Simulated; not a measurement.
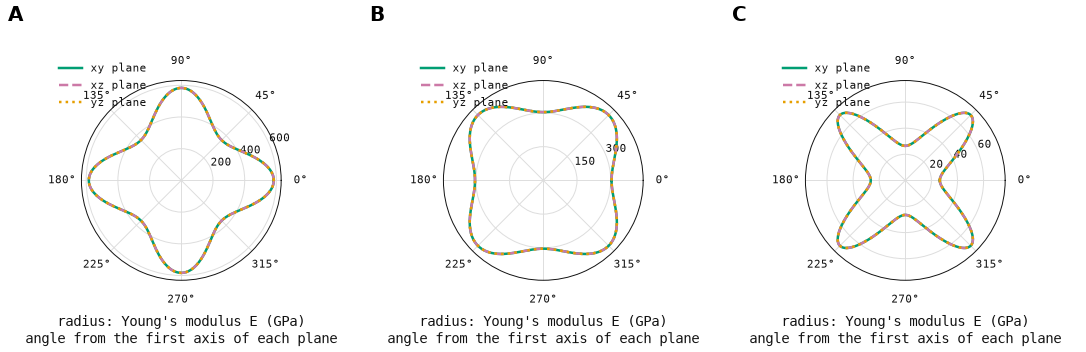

Each panel shows the Young's modulus as a function of direction in the xy, xz and yz planes for one of these solids: HfN, Fm-3m (No. 225), 11.6 Å³/atom, ions relaxed; Rh, Fm-3m (No. 225), 13.8 Å³/atom, ions relaxed; Ti, Fm-3m (No. 225), 17.0 Å³/atom, ions relaxed.

How it was computed, with an electronic-structure code: elastic stress-strain coefficients at zero temperature from small strains of the given cell, Voigt order xx yy zz yz xz xy, Cartesian axes of the cell vectors; plane waves with PAW datasets, Γ-centred k mesh. Level: PBE, no spin polarisation.

**Match the panels to the solids.**

A is HfN (E along x, y, z: 583, 583, 583 GPa); B is Rh (E along x, y, z: 304, 304, 304 GPa); C is Ti (E along x, y, z: 26.5, 26.5, 26.5 GPa).

For HfN, limits of the calculation: metal sensitive to the k mesh; no spin polarisation, a magnetic state may lie lower.

For Rh, limits of the calculation: metal sensitive to the k mesh.

For Ti, limits of the calculation: metal sensitive to the k mesh.

Run times: 3 timed runs behind this (PBE elastic-constant) took 39 to 95 s of wall time each, on one thread of various Intel Xeon processors. The hosts were shared, so the times are rough. The program was a development build.
